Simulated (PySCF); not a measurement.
# Al (Aluminum) (Fm-3m) in PySCF: notebook

Runs on Al (Aluminum). Level: LDA. Tasks: single point, equation of state.

Program: PySCF 2.14.0. These are calculated values, not measurements. Logs are shortened: lines on timing, memory, paths and dates and some standing lists are left out, and cuts for length are marked.

**The experiment to reproduce.**

From “The interpretation of polycrystalline coherent inelastic neutron scattering from aluminium”, 2013, pmc:3831299, for a bulk crystal of Al: bulk modulus 76.9 GPa.

How close the calculation comes is told below.

## (1) The crystal as given

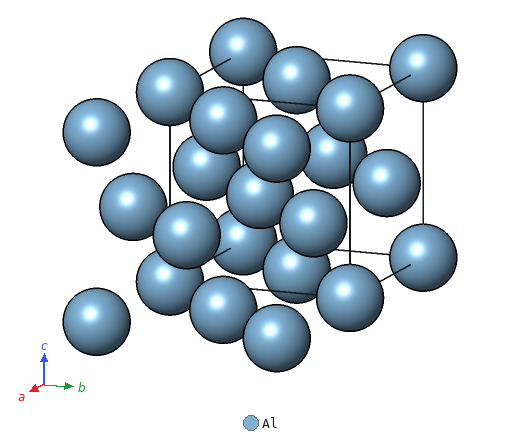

The structure, seen slightly off an axis (aluminium light blue).

## (2) Single point, LDA, 15.61 Å³/atom (volume scaled by 0.94)

The input, run.py:

```python
import json
import numpy as np
from pyscf.pbc import gto, scf, dft, df
from pyscf.pbc.tools import pyscf_ase
import spglib
from ase import Atoms
from ase.io import read

conv = read('Al.cif')
a, x, z = spglib.find_primitive((conv.cell[:], conv.get_scaled_positions(), conv.numbers), symprec=1e-4)
atoms = Atoms(z, cell=a, scaled_positions=x, pbc=True)
cell = pyscf_ase.cell_from_ase(atoms)
cell.basis = 'DZVP-MOLOPT-SR-GTH-q3'
cell.pseudo = 'GTH-PBE-q3'
cell.ke_cutoff = 50  # hartree
cell.exp_to_discard = 0.02
cell.precision = 1e-08
cell.max_memory = 5880  # MB
cell.verbose = 4
cell.build()

res = {}
kpts = cell.make_kpts([8, 8, 8])
mf = dft.KRKS(cell, kpts, xc='LDA_X,LDA_C_PW')
mf = mf.multigrid_numint()
mf = mf.smearing(sigma=0.00183747, method='fermi')  # hartree
mf.conv_tol = 1e-07
mf.max_cycle = 60

atoms.calc = pyscf_ase.PySCF(method=mf)
print('ASE energy = %.8f eV' % atoms.get_potential_energy())
mf = atoms.calc.method_scan
res.update(converged=bool(mf.converged), e_tot=mf.e_tot, nelec=cell.nelectron, nao=cell.nao, mesh=list(map(int, cell.mesh)), a=cell.lattice_vectors().tolist(), coords=cell.atom_coords().tolist(),
           mo_energy=[np.real(x).tolist() for x in mf.mo_energy], mo_occ=[np.real(x).tolist() for x in mf.mo_occ])
res.update(e_free=mf.e_free, e_zero=mf.e_zero)
res.update(kpts=cell.get_scaled_kpts(kpts).tolist())
res['parts'] = {k: float(np.real(v)) for k, v in mf.scf_summary.items() if np.isscalar(v)}
json.dump(res, open('results.json', 'w'))
if not mf.converged:
    raise SystemExit('SCF not converged')

print('levels (eV)')
for i, kp in enumerate(res['kpts'][:40]):
    print('k %7.4f %7.4f %7.4f  ' % tuple(kp), ' '.join('%.3f' % (x * 27.211386) for x in res['mo_energy'][i][:7]))

# Mulliken populations
dm, s = np.asarray(mf.make_rdm1()), np.asarray(mf.get_ovlp())
sites = cell.aoslice_by_atom()[:, 2:]
tot = np.einsum('kij,kji->i', dm, s).real / len(kpts)
res['mulliken'] = [cell.atom_charge(i) - tot[a0:a1].sum() for i, (a0, a1) in enumerate(sites)]
print('Mulliken charges', np.round(res['mulliken'], 5))
res['done'] = True
json.dump(res, open('results.json', 'w'))
```

The input, Al.cif:

```cif
data_Al
_cell_length_a 3.96694170
_cell_length_b 3.96694170
_cell_length_c 3.96694170
_cell_angle_alpha 90.00000000
_cell_angle_beta 90.00000000
_cell_angle_gamma 90.00000000
_space_group_name_H-M_alt 'Fm-3m'
_space_group_name_Hall '-F 4 2 3'
_space_group_IT_number 225
loop_
_space_group_symop_operation_xyz
'x,y,z'
'-x,-y,-z'
'-y,x,z'
'y,-x,-z'
'-x,-y,z'
'x,y,-z'
'y,-x,z'
'-y,x,-z'
'x,-y,-z'
'-x,y,z'
'-y,-x,-z'
'y,x,z'
'-x,y,-z'
'x,-y,z'
'y,x,-z'
'-y,-x,z'
'z,x,y'
'-z,-x,-y'
'z,-y,x'
'-z,y,-x'
'z,-x,-y'
'-z,x,y'
'z,y,-x'
'-z,-y,x'
'-z,x,-y'
'z,-x,y'
'-z,-y,-x'
'z,y,x'
'-z,-x,y'
'z,x,-y'
'-z,y,x'
'z,-y,-x'
'y,z,x'
'-y,-z,-x'
'x,z,-y'
'-x,-z,y'
'-y,z,-x'
'y,-z,x'
'-x,z,y'
'x,-z,-y'
'-y,-z,x'
'y,z,-x'
'-x,-z,-y'
'x,z,y'
'y,-z,-x'
'-y,z,x'
'x,-z,y'
'-x,z,-y'
'x,y+1/2,z+1/2'
'-x,-y+1/2,-z+1/2'
'-y,x+1/2,z+1/2'
[... 62 lines left out ...]
'-z+1/2,-x,-y+1/2'
'z+1/2,-y,x+1/2'
'-z+1/2,y,-x+1/2'
'z+1/2,-x,-y+1/2'
'-z+1/2,x,y+1/2'
'z+1/2,y,-x+1/2'
'-z+1/2,-y,x+1/2'
'-z+1/2,x,-y+1/2'
'z+1/2,-x,y+1/2'
'-z+1/2,-y,-x+1/2'
'z+1/2,y,x+1/2'
'-z+1/2,-x,y+1/2'
'z+1/2,x,-y+1/2'
'-z+1/2,y,x+1/2'
'z+1/2,-y,-x+1/2'
'y+1/2,z,x+1/2'
'-y+1/2,-z,-x+1/2'
'x+1/2,z,-y+1/2'
'-x+1/2,-z,y+1/2'
'-y+1/2,z,-x+1/2'
'y+1/2,-z,x+1/2'
'-x+1/2,z,y+1/2'
'x+1/2,-z,-y+1/2'
'-y+1/2,-z,x+1/2'
'y+1/2,z,-x+1/2'
'-x+1/2,-z,-y+1/2'
'x+1/2,z,y+1/2'
'y+1/2,-z,-x+1/2'
'-y+1/2,z,x+1/2'
'x+1/2,-z,y+1/2'
'-x+1/2,z,-y+1/2'
'x+1/2,y+1/2,z'
'-x+1/2,-y+1/2,-z'
'-y+1/2,x+1/2,z'
'y+1/2,-x+1/2,-z'
'-x+1/2,-y+1/2,z'
'x+1/2,y+1/2,-z'
'y+1/2,-x+1/2,z'
'-y+1/2,x+1/2,-z'
'x+1/2,-y+1/2,-z'
'-x+1/2,y+1/2,z'
'-y+1/2,-x+1/2,-z'
'y+1/2,x+1/2,z'
'-x+1/2,y+1/2,-z'
'x+1/2,-y+1/2,z'
'y+1/2,x+1/2,-z'
'-y+1/2,-x+1/2,z'
'z+1/2,x+1/2,y'
'-z+1/2,-x+1/2,-y'
'z+1/2,-y+1/2,x'
'-z+1/2,y+1/2,-x'
'z+1/2,-x+1/2,-y'
'-z+1/2,x+1/2,y'
'z+1/2,y+1/2,-x'
'-z+1/2,-y+1/2,x'
'-z+1/2,x+1/2,-y'
'z+1/2,-x+1/2,y'
'-z+1/2,-y+1/2,-x'
'z+1/2,y+1/2,x'
'-z+1/2,-x+1/2,y'
'z+1/2,x+1/2,-y'
'-z+1/2,y+1/2,x'
'z+1/2,-y+1/2,-x'
'y+1/2,z+1/2,x'
'-y+1/2,-z+1/2,-x'
'x+1/2,z+1/2,-y'
'-x+1/2,-z+1/2,y'
'-y+1/2,z+1/2,-x'
'y+1/2,-z+1/2,x'
'-x+1/2,z+1/2,y'
'x+1/2,-z+1/2,-y'
'-y+1/2,-z+1/2,x'
'y+1/2,z+1/2,-x'
'-x+1/2,-z+1/2,-y'
'x+1/2,z+1/2,y'
'y+1/2,-z+1/2,-x'
'-y+1/2,z+1/2,x'
'x+1/2,-z+1/2,y'
'-x+1/2,z+1/2,-y'
loop_
_atom_site_label
_atom_site_type_symbol
_atom_site_symmetry_multiplicity
_atom_site_Wyckoff_symbol
_atom_site_fract_x
_atom_site_fract_y
_atom_site_fract_z
_atom_site_occupancy
Al1 Al 4 a 0.0000000000 0.0000000000 0.0000000000 1
```

Potentials or basis: DZVP-MOLOPT-SR/GTH-PBE (potentials made for PBE).

Command:

```bash
$ OMP_NUM_THREADS=4 python -u run.py > log
```

What it wrote:

```text
pyscf/pbc/gto/cell.py:1403: UserWarning: Electron number 3 and spin 0 are not consistent in cell

  warnings.warn('Electron number %d and spin %d are not consistent '
Discarded 0 diffused primitive functions, 0 contracted functions

PySCF version 2.14.0

[INPUT] verbose = 4
[INPUT] num. atoms = 1
[INPUT] num. electrons = 3
[INPUT] charge = 0
[INPUT] spin (= nelec alpha-beta = 2S) = 0
[INPUT] symmetry False subgroup None
[INPUT] Mole.unit = angstrom
[INPUT] Symbol           X                Y                Z      unit          X                Y                Z       unit  Magmom
[INPUT]  1 Al     0.000000000000   0.000000000000   0.000000000000 AA    0.000000000000   0.000000000000   0.000000000000 Bohr   0.0

nuclear repulsion = -2.75222606920236
number of shells = 3
number of NR pGTOs = 36
number of NR cGTOs = 13
basis = DZVP-MOLOPT-SR-GTH-q3
ecp = {}
lattice vectors  a1 [0.000000000, 3.748216683, 3.748216683]
                 a2 [3.748216683, 0.000000000, 3.748216683]
                 a3 [3.748216683, 3.748216683, 0.000000000]
dimension = 3
low_dim_ft_type = None
Cell volume = 105.318
exp_to_discard = 0.02
rcut = 27.229878652853927 (nimgs = [7 7 7])
precision = 1e-08
pseudo = GTH-PBE-q3
ke_cutoff = 50
    = [19 19 19] mesh (6859 PWs)
Create scanner for <class 'pyscf.pbc.scf.smearing.SmearingKRKS'>
Set new lattice vectors
[[0.         1.98347085 1.98347085]
 [1.98347085 0.         1.98347085]
 [1.98347085 1.98347085 0.        ]]
New geometry
   1 Al     0.000000000000   0.000000000000   0.000000000000 AA    0.000000000000   0.000000000000   0.000000000000 Bohr
Discarded 0 diffused primitive functions, 0 contracted functions

******** <class 'pyscf.scf.hf.SmearingKRKS_Scanner'> ********
method = SmearingKRKS_Scanner
initial guess = minao
damping factor = 0
level_shift factor = 0
DIIS = <class 'pyscf.scf.diis.CDIIS'>
diis_start_cycle = 1
diis_space = 8
diis_damp = 0
SCF conv_tol = 1e-07
SCF conv_tol_grad = None
SCF max_cycles = 60
direct_scf = True
direct_scf_tol = 1e-13

******** PBC SCF flags ********
N kpts = 512
Exchange divergence treatment (exxdiv) = ewald
    madelung (= occupied orbital energy shift) = 0.07645072414451322
    Total energy shift due to Ewald probe charge = -1/2 * Nelec*madelung = -0.114676086217
Smearing method = fermi
DF object = <pyscf.pbc.df.fft.FFTDF object>
XC functionals = LDA_X,LDA_C_PW
small_rho_cutoff = 0
Uniform grid, mesh = [19 19 19]
Set gradient conv threshold to 0.000316228
nelec by numeric integration = 3.0
init E= -2.09533875062039
    sigma = 0.00183747  Optimized mu = 0.316555865286  entropy = 0.0706165703704
nelec by numeric integration = 3.0000000000000204
    Total E(T) = -2.06894511376904  Free energy = -2.0690748695986  E0 = -2.06900999168382
cycle= 1 E= -2.06894511376904  delta_E= 0.0264  |g|= 0.179  |ddm|= 44.5
    sigma = 0.00183747  Optimized mu = 0.316715139755  entropy = 0.07903715479
nelec by numeric integration = 3.0000000000000204
    Total E(T) = -2.06895650821776  Free energy = -2.06910173661858  E0 = -2.06902912241817
cycle= 2 E= -2.06895650821776  delta_E= -1.14e-05  |g|= 0.00522  |ddm|= 2.49
    sigma = 0.00183747  Optimized mu = 0.316709612668  entropy = 0.07875305475
nelec by numeric integration = 3.0000000000000204
    Total E(T) = -2.06895707510555  Free energy = -2.06910178148106  E0 = -2.0690294282933
cycle= 3 E= -2.06895707510555  delta_E= -5.67e-07  |g|= 0.000149  |ddm|= 0.0859
    sigma = 0.00183747  Optimized mu = 0.316709331889  entropy = 0.0787582977836
nelec by numeric integration = 3.0000000000000204
    Total E(T) = -2.0689570654859  Free energy = -2.06910178149532  E0 = -2.06902942349061
cycle= 4 E= -2.0689570654859  delta_E= 9.62e-09  |g|= 4.98e-07  |ddm|= 0.00161
    sigma = 0.00183747  Optimized mu = 0.316709338604  entropy = 0.0787582627073
nelec by numeric integration = 3.0000000000000204
    Total E(T) = -2.06895706555037  Free energy = -2.06910178149534  E0 = -2.06902942352286
Extra cycle  E= -2.06895706555037  delta_E= -6.45e-11  |g|= 2.54e-08  |ddm|= 8.73e-06
converged SCF energy = -2.06895706555037
ASE energy = -56.29918937 eV
levels (eV)
k  0.0000  0.0000  0.0000   -2.929 21.797 21.797 21.797 24.065 24.065 24.065
k -0.0000 -0.0000  0.1250   -2.497 17.506 20.948 20.948 25.349 25.349 26.080
k -0.0000 -0.0000  0.2500   -1.200 12.215 20.188 20.188 24.446 24.446 26.574
k -0.0000 -0.0000  0.3750   0.948 7.693 20.124 20.124 22.375 22.375 26.228
k -0.0000 -0.0000  0.5000   3.740 4.114 20.736 20.736 20.966 20.966 26.019
k -0.0000 -0.0000  0.6250   0.948 7.693 20.124 20.124 22.375 22.375 26.228
[... 32 lines left out ...]
k -0.0000  0.5000  0.7500   3.344 7.801 12.497 16.067 18.576 26.291 28.838
k  0.0000  0.5000  0.8750   3.205 5.482 16.781 18.000 20.742 24.554 27.982
Mulliken charges [-0.]
```

Run time: 37 s. Hardware: 4 threads of Arm Neoverse V1, shared host; peak memory 0.85 GiB.

What came out:

```yaml
Free_energy: -56.3031 eV
Band_gap_on_the_k_mesh: none (metal or under the smearing width)
```

Caveat: the potentials were made for another functional, which shifts forces and pressure; the basis of atomic orbitals isn't converged, which shifts pressures, moduli and gaps.

## (3) Single point, LDA, 15.94 Å³/atom (volume scaled by 0.96)

run.py is that of step 2.

Changes to Al.cif since step 2:

```diff
@@ -1,5 +1,5 @@
 data_Al
-_cell_length_a 3.96694170
-_cell_length_b 3.96694170
-_cell_length_c 3.96694170
+_cell_length_a 3.99487883
+_cell_length_b 3.99487883
+_cell_length_c 3.99487883
 _cell_angle_alpha 90.00000000
```

Potentials or basis: DZVP-MOLOPT-SR/GTH-PBE (potentials made for PBE).

Command:

```bash
$ OMP_NUM_THREADS=4 python -u run.py > log
```

It took 36 s on 4 threads of Arm Neoverse V1, shared host; peak memory 0.85 GiB.

It converged, with:

| Item | Value |
| --- | --- |
| Free energy | -56.3113 eV |
| Band gap on the k mesh | none (metal or under the smearing width) |

Caveat: the potentials were made for another functional, which shifts forces and pressure; the basis of atomic orbitals isn't converged, which shifts pressures, moduli and gaps.

## (4) Single point, LDA, 16.27 Å³/atom (volume scaled by 0.98)

run.py is that of step 3.

Changes to Al.cif since step 3:

```diff
@@ -1,5 +1,5 @@
 data_Al
-_cell_length_a 3.99487883
-_cell_length_b 3.99487883
-_cell_length_c 3.99487883
+_cell_length_a 4.02243059
+_cell_length_b 4.02243059
+_cell_length_c 4.02243059
 _cell_angle_alpha 90.00000000
```

Command:

```bash
$ OMP_NUM_THREADS=4 python -u run.py > log
```

It took 30 s on 4 threads of Arm Neoverse V1, shared host; peak memory 0.85 GiB.

It converged, with:

```yaml
Free_energy: -56.3155 eV
Band_gap_on_the_k_mesh: none (metal or under the smearing width)
```

Caveat: the potentials were made for another functional, which shifts forces and pressure; the basis of atomic orbitals isn't converged, which shifts pressures, moduli and gaps.

## (5) Single point, LDA, 16.60 Å³/atom

run.py is that of step 4.

Changes to Al.cif since step 4:

```diff
@@ -1,5 +1,5 @@
 data_Al
-_cell_length_a 4.02243059
-_cell_length_b 4.02243059
-_cell_length_c 4.02243059
+_cell_length_a 4.04961000
+_cell_length_b 4.04961000
+_cell_length_c 4.04961000
 _cell_angle_alpha 90.00000000
```

Command:

```bash
$ OMP_NUM_THREADS=4 python -u run.py > log
```

It took 30 s on 4 threads of Arm Neoverse V1, shared host; peak memory 0.85 GiB.

Results (log left out):

```yaml
Free_energy: -56.3161 eV
Band_gap_on_the_k_mesh: none (metal or under the smearing width)
```

Caveat: the potentials were made for another functional, which shifts forces and pressure; the basis of atomic orbitals isn't converged, which shifts pressures, moduli and gaps.

## (6) Single point, LDA, 16.93 Å³/atom (volume scaled by 1.02)

run.py is that of step 5.

Changes to Al.cif since step 5:

```diff
@@ -1,5 +1,5 @@
 data_Al
-_cell_length_a 4.04961000
-_cell_length_b 4.04961000
-_cell_length_c 4.04961000
+_cell_length_a 4.07642939
+_cell_length_b 4.07642939
+_cell_length_c 4.07642939
 _cell_angle_alpha 90.00000000
```

Potentials or basis: DZVP-MOLOPT-SR/GTH-PBE (potentials made for PBE).

Command:

```bash
$ OMP_NUM_THREADS=4 python -u run.py > log
```

Run time: 30 s. Hardware: 4 threads of Arm Neoverse V1, shared host; peak memory 0.85 GiB.

Results (log left out):

```
Free energy            : -56.3135 eV
Band gap on the k mesh : none (metal or under the smearing width)
```

Caveat: the potentials were made for another functional, which shifts forces and pressure; the basis of atomic orbitals isn't converged, which shifts pressures, moduli and gaps.

## (7) Single point, LDA, 17.27 Å³/atom (volume scaled by 1.04)

run.py is that of step 6.

Changes to Al.cif since step 6:

```diff
@@ -1,5 +1,5 @@
 data_Al
-_cell_length_a 4.07642939
-_cell_length_b 4.07642939
-_cell_length_c 4.07642939
+_cell_length_a 4.10290045
+_cell_length_b 4.10290045
+_cell_length_c 4.10290045
 _cell_angle_alpha 90.00000000
```

Command:

```bash
$ OMP_NUM_THREADS=4 python -u run.py > log
```

It took 29 s on 4 threads of Arm Neoverse V1, shared host; peak memory 0.85 GiB.

The run converged. Its results:

| Property | Result |
| --- | --- |
| Free energy | -56.3079 eV |
| Band gap on the k mesh | none (metal or under the smearing width) |

Caveat: the potentials were made for another functional, which shifts forces and pressure; the basis of atomic orbitals isn't converged, which shifts pressures, moduli and gaps.

## (8) Single point, LDA, 17.60 Å³/atom (volume scaled by 1.06)

run.py is that of step 7.

Changes to Al.cif since step 7:

```diff
@@ -1,5 +1,5 @@
 data_Al
-_cell_length_a 4.10290045
-_cell_length_b 4.10290045
-_cell_length_c 4.10290045
+_cell_length_a 4.12903428
+_cell_length_b 4.12903428
+_cell_length_c 4.12903428
 _cell_angle_alpha 90.00000000
```

Command:

```bash
$ OMP_NUM_THREADS=4 python -u run.py > log
```

It took 28 s on 4 threads of Arm Neoverse V1, shared host; peak memory 0.85 GiB.

The run converged. Its results:

```yaml
Free_energy: -56.2997 eV
Band_gap_on_the_k_mesh: none (metal or under the smearing width)
```

Caveat: the potentials were made for another functional, which shifts forces and pressure; the basis of atomic orbitals isn't converged, which shifts pressures, moduli and gaps.

## (9) Equation of state, LDA

Potentials or basis: DZVP-MOLOPT-SR/GTH-PBE (potentials made for PBE).

No new run: the results of the series are fitted here.

Results (log left out):

```
Equilibrium volume                      : 16.50 Å³/atom
Bulk modulus                            : 80 GPa
Pressure derivative of the bulk modulus : 4.1
```

Energy against volume, from the lowest point:
| volume (Å³/atom) | energy (meV/atom) |
| --- | --- |
| 15.607 | 12.96 |
| 15.939 | 4.80 |
| 16.271 | 0.61 |
| 16.603 | 0.00 |
| 16.935 | 2.63 |
| 17.267 | 8.18 |
| 17.599 | 16.36 |

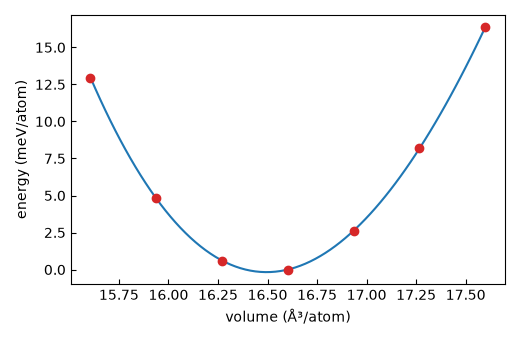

The points and the Birch-Murnaghan fit.

Caveat: the potentials were made for another functional, which shifts forces and pressure; the basis of atomic orbitals isn't converged, which shifts pressures, moduli and gaps.

## (10) How close it comes

Step 9. Measured bulk modulus of Al: 76.9 GPa (quoted in “The interpretation of polycrystalline coherent inelastic neutron scattering from aluminium”, 2013, pmc:3831299). This calculation gives 80 GPa (+4.1 %). The fit is for a static lattice scaled at fixed shape and fixed fractional positions.
